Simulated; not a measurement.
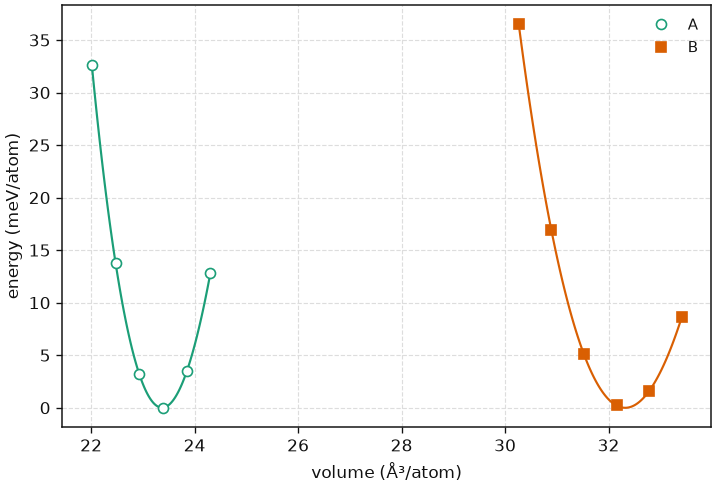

The figure compares two calculations of the energy against volume, each curve from its own zero. The first is for ThS, space group Fm-3m (No. 225).

The cell holds 2 atoms.

How it was computed, with an electronic-structure code: plane-wave DFT, no spin polarisation; energies at scaled volumes of the given cell, shape and fractions fixed, counted from the fit's minimum, third-order Birch-Murnaghan fit. Level: PBE.

```
       setting        value
        k mesh        8×8×8
   occupations  Fermi–Dirac
smearing width      0.05 eV
    potentials   built-in PAW
   wave cutoff       420 eV
density cutoff      1680 eV
```

In the second, S is replaced by Sb on all its sites, which gives ThSb in the same structure. The second calculation uses k mesh 7×7×7.

Which of A and B is the second calculation, and what did the change do?

Answer. B. The equilibrium volume rises from 23.37 to 32.32 Å³/atom (+38 %) and the bulk modulus falls from 118 to 79 GPa (−33 %).

For both, limits of the calculation: spin-orbit coupling left out, heavy elements.

V0 and the bulk modulus come from third-order Birch–Murnaghan fits.

Timing: of two timed runs behind this (PBE equation of state; inputs of 2 atoms), the shorter needed 6.1 s of wall time and the longer 7.6 s, on 2 threads of Arm Neoverse V1. The hosts were shared, and the program was a development build.
